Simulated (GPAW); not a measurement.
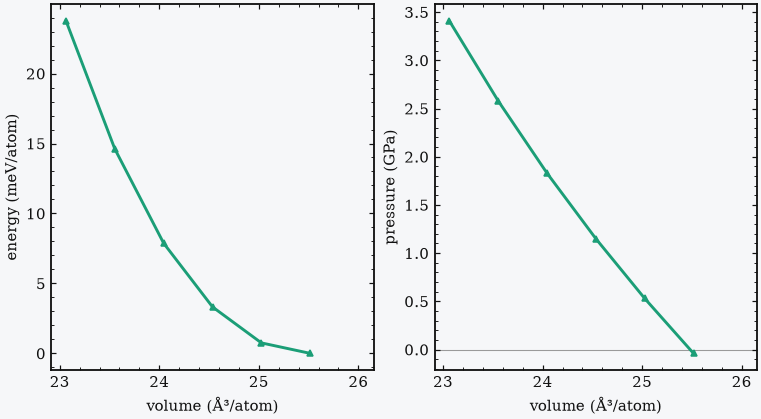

Plotted: energy and pressure against volume for Mg, space group P6/mmm (No. 191).

Cell as given: a = 3.050 Å, b = 3.050 Å, c = 3.045 Å, α = 90.00°, β = 90.00°, γ = 120.00°; 1 atom.

Method: PAW DFT in plane waves, on a grid or in atomic orbitals, no spin polarisation; energies at scaled volumes of the given cell, shape and fractions fixed, counted from the fit's minimum, third-order Birch-Murnaghan fit (GPAW 26.7.0). Level: PBE.

```tsv
setting	value
k mesh	10×10×9
occupations	Fermi–Dirac
smearing width	0.05 eV
potentials	GPAW PAW data sets (gpaw data 1.2.1)
wave cutoff	800 eV
program settings	basis pw
```

The point at volume 26.01 Å³/atom is left out of the plot. What does the calculation give there?

```
volume (Å³/atom)  energy (meV/atom)  pressure (GPa)
           26.01               0.90           -0.55
```

Limits of the calculation: the atomic fractions, and in a volume scan the shape, are frozen while scaling, which makes layered, chain and framework solids too stiff.

Run time: the PBE equation of state behind this took 89 s of wall time on one thread of Arm Neoverse V1. The host was shared with other jobs.
